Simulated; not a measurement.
A series of calculations on TaN

Part 1: Relaxation

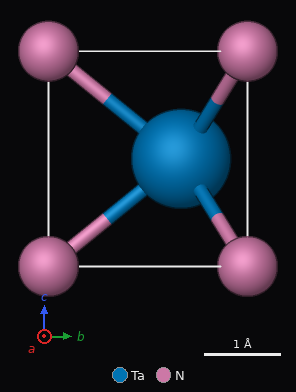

This is the input geometry for a relaxation of solid TaN (set up in P-6m2). A ball-and-stick model of the cell of the calculation, seen along the a axis.

Case: biaxial strain in the a-b plane of +3.0 %; c and atoms relaxed.

These are results of an electronic-structure code, DFT r2SCAN, scalar-relativistic, plane waves, PAW, not measurements.

Input file:
```yaml
crystal:
  lattice:
    - [3.0242389571, 0.0, 0.0]
    - [-1.5121194785, 2.6190677639, 0.0]
    - [0.0, 0.0, 2.8326954187]
  atoms:
    - { symbol: Ta, position: [0.3333333333, 0.6666666667, 0.5] }
    - { symbol: "N", position: [0.0, 0.0, 0.0] }
basis:
  ecutwfc: 500
kpoints:
  mp_grid: { grid: [24, 24, 18] }
hamiltonian:
  xc: r2scan
scf:
  occupations: { method: gaussian, width: 0.1 }
output:
  forces: true
  stress: true
  eigenvalues: true
relax:
  adjacent_minimum: "off"
  f_tol: 0.008
  max_steps: 40
  cell: { stress_tol: 0.015, fix: [a, b, gamma] }
```

Launched with:
```bash
dft run input.yaml --threads 1 --pin off --max-ram 2560MiB --backend cpu --events-out ev --progress --plain --runs-dir out
```

Question: Where does the relaxation end?

Answer: After 3 accepted moves (4 points after the start) the energy has fallen by 2.1 meV per atom. All forces vanish by symmetry, so only the cell relaxes. Pressure: −11.92 GPa at the start and −14.83 GPa at the end. The SCF was repeated once at an unchanged geometry on a basis and grid sized afresh for the cell, which shifted the energy by less than 0.05 meV per atom at most. No atom moves by more than 0.005 Å relative to the cell. The volume changes by +0.9 %, with a = b unchanged at 3.024 Å, c 2.833 → 2.857 Å (+0.9 %). Among the contacts that change: Ta1–Ta1 2.833 → 2.857 Å, Ta1–N2 2.248 → 2.256 Å. The space group stays P-6m2 (No. 187).

The end point in the same view:

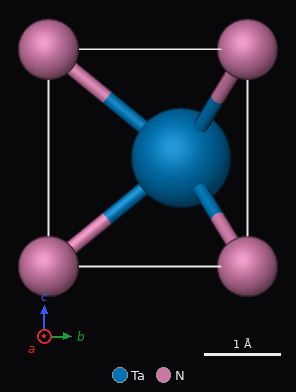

Part 2: Relaxation

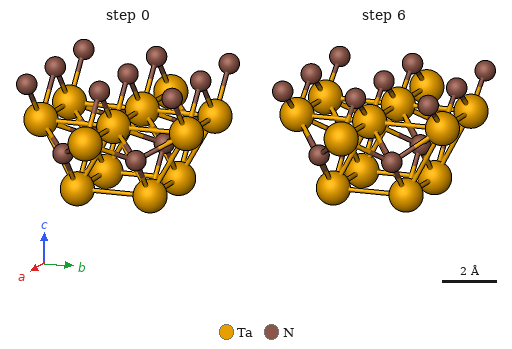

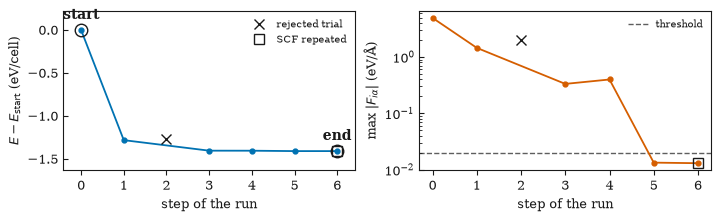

First and last geometry of a relaxation of a slab of composition TaN (cut from the P-6m2 phase), with the history of the run. Style: ball-and-stick. Shown: the atoms within 5.0 Å of the atom that moves most (axes of the 2 × 3 repeat of the cell, outlined in the plane, without the vacuum), slightly off an axis.

Case: (1 0 0) slab, atoms relaxed. The slab is the (1 0 0) face of TaN.

These are results of an electronic-structure code, DFT PBE, scalar-relativistic, plane waves, PAW, not measurements.

The input:
```yaml
crystal:
  lattice:
    - [2.8977716015, 0.0, 0.0]
    - [0.0, 2.9501846798, 0.0]
    - [0.0, 0.0, 26.9230294331]
  atoms:
    - { symbol: Ta, position: [0.5, 0.5, 0.2785719199] }
    - { symbol: "N", position: [0.0, 0.5, 0.3418370857] }
    - { symbol: Ta, position: [0.5, 0.0, 0.3734696685] }
    - { symbol: "N", position: [0.0, 0.0, 0.4367348343] }
    - { symbol: Ta, position: [0.5, 0.5, 0.4683674171] }
    - { symbol: "N", position: [0.0, 0.5, 0.5316325829] }
    - { symbol: Ta, position: [0.5, 0.0, 0.5632651657] }
    - { symbol: "N", position: [0.0, 0.0, 0.6265303315] }
    - { symbol: Ta, position: [0.5, 0.5, 0.6581629143] }
    - { symbol: "N", position: [0.0, 0.5, 0.7214280801] }
basis:
  ecutwfc: 420
kpoints:
  mp_grid: { grid: [12, 12, 1] }
hamiltonian:
  xc: pbe
scf:
  occupations: { method: gaussian, width: 0.1 }
output:
  forces: true
  eigenvalues: true
  write_density: true
  write_potential: true
  elf: true
  volumetric_format: npy
relax:
  adjacent_minimum: "off"
  f_tol: 0.02
  max_steps: 60
efield:
  axis: 3
  dipole_correction: true
  ramp_width: 0.04
```

Launched with:
```bash
dft run input.yaml --threads 1 --pin off --max-ram 2560MiB --backend cpu --events-out ev --progress --plain --runs-dir out
```

Question: Read the history and describe the run.

Answer: It converged. The energy falls by 1.409 eV per cell of the calculation in 4 accepted moves (6 points after the start). The largest force component goes from 4.9 to 0.013 eV/Å. The line search rejected the trial step at point 2 of the run, counted from 0. 1 step only repeated the SCF at the same geometry. The largest move relative to the structure's centre is that of N10, 0.27 Å along the normal (−c). Largest moves by element: N 0.27 Å, Ta 0.19 Å. The cell stays as it was. Among the contacts that change: Ta9–N10 2.236 → 1.905 Å, Ta7–Ta9 2.950 → 3.093 Å, N8–Ta9 2.236 → 2.346 Å, Ta7–N8 2.236 → 2.167 Å. Among the angles between lasting bonds that change: Ta9–N10–Ta9 80.8° → 99.0°, Ta9–N8–Ta9 135.2° → 123.6°, Ta9–N8–Ta9 82.5° → 77.9°.

```tsv
step	E − E(0), meV/atom	largest force component, eV/Å	note
0	0.00	4.9262	
1	-128.12	1.4501	
2	-127.19	1.9945	rejected
3	-140.35	0.3331	
4	-140.40	0.3987	
5	-140.85	0.0134	
6	-140.85	0.0131	same geometry, SCF repeated
```

Part 3: A change

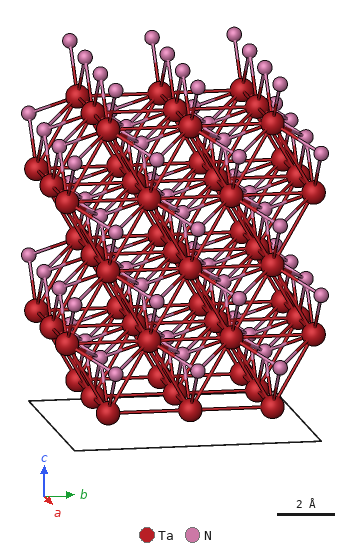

Reference structure: a (1 0 0) slab of TaN as cut from the relaxed bulk. The picture is a ball-and-stick view of the 3 × 3 repeat of the cell, outlined in the plane, without the vacuum, seen slightly off an axis.

These are results of DFT PBE, scalar-relativistic, plane waves, PAW, not measurements. Settings: plane-wave cutoff 420 eV; occupations gaussian; smearing width 0.1 eV; no spin polarisation. The k-mesh is chosen for each cell (12×12×13, 12×12×1).

The variant: The atoms of the slab are relaxed at the bulk's in-plane cell.

Input

The input is the one shown above.

What is the effect?

Answer. The surface energy (mean of the two faces) falls from 6.92 to 5.60 J/m². The top spacing, between the N and Ta planes, goes from 1.70 to 1.24 Å (−27.4 %), the bottom one (Ta to N) from 1.70 to 1.70 Å (−0.5 %). The lattice vectors keep their values. The largest move relative to the structure's centre is that of N10, 0.27 Å along the normal (−c). Largest moves by element: N 0.27 Å, Ta 0.19 Å. Some distances before and after: N–Ta 2.236 → 1.905 to 2.346 Å, Ta–Ta 2.950 → 2.937 to 3.093 Å.

Drawn alike, the variant:

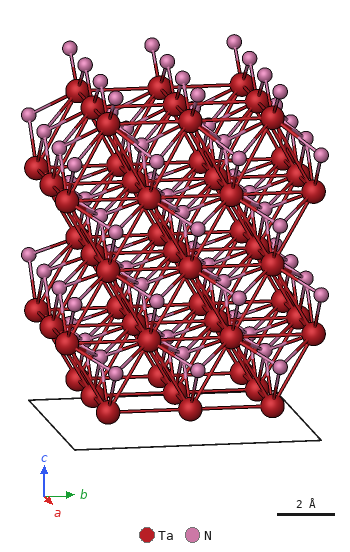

Part 4: Series

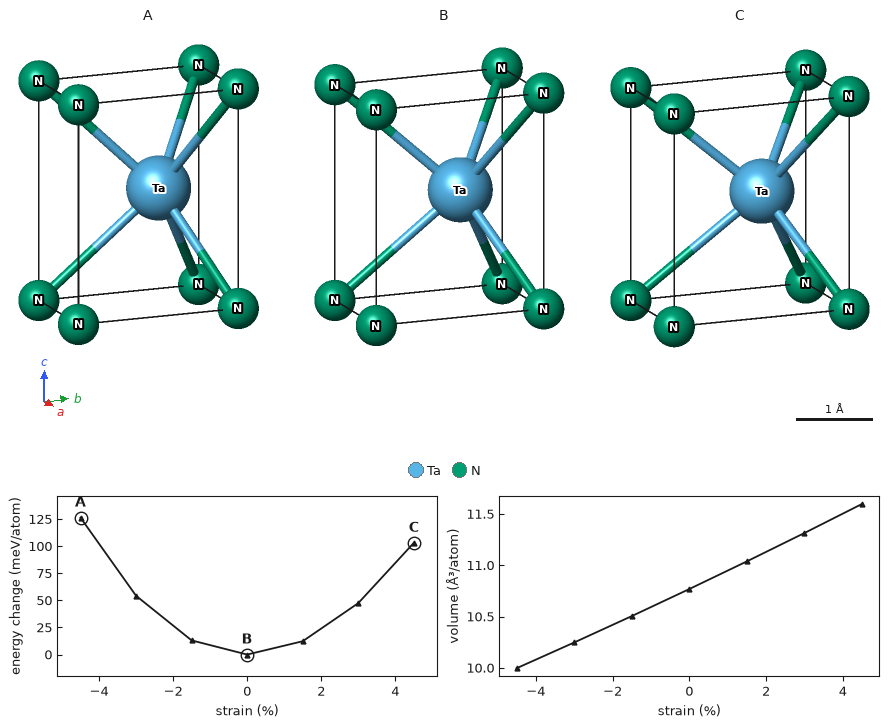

Members of a series of calculations on crystalline TaN (set up in P-6m2), marked on the first curve. The picture is a ball-and-stick view of the cell of the calculation, seen slightly off an axis.

Computed with DFT r2SCAN, scalar-relativistic, plane waves, PAW. Set-up: plane-wave cutoff 500 eV; k-point mesh 24 × 24 × 18; occupations gaussian; smearing width 0.1 eV; no spin polarisation.

Which kind of strain is it, and how does the structure respond?

Biaxial strain in the a–b plane, c and atoms relaxed. A (strain −4.5 %): energy change 126 meV/atom, volume 10.00 Å³ per atom. B (strain 0.0 %): energy change 0.0 meV/atom, volume 10.77 Å³ per atom. C (strain 4.5 %): energy change 103 meV/atom, volume 11.60 Å³ per atom. The rest compares A with C. Cell: a = b 2.804 → 3.068 Å (+9.4 %), c 2.936 → 2.845 Å (−3.1 %). Volume +16.0 %. Near-neighbour distances before and after: Ta–Ta 2.804 → 3.068 Å, Ta–Ta 2.936 → 2.845 Å, N–Ta 2.185 → 2.272 Å.

Wall time of the runs, where recorded: r2SCAN single point (2 atoms), 65 s; PBE single point (2 runs, 2 to 10 atoms), 29 s to 3.2 min each; r2SCAN cell relaxation (6 runs, 2 atoms), 5.2 to 6.3 min each; PBE relaxation (10 atoms), 20 min. They ran on one thread of Intel Xeon at 2.5 GHz (Skylake/Cascade Lake). The times give a sense of scale, and aren't a controlled comparison. The hosts were shared, so the times are rough. The program was a development build.
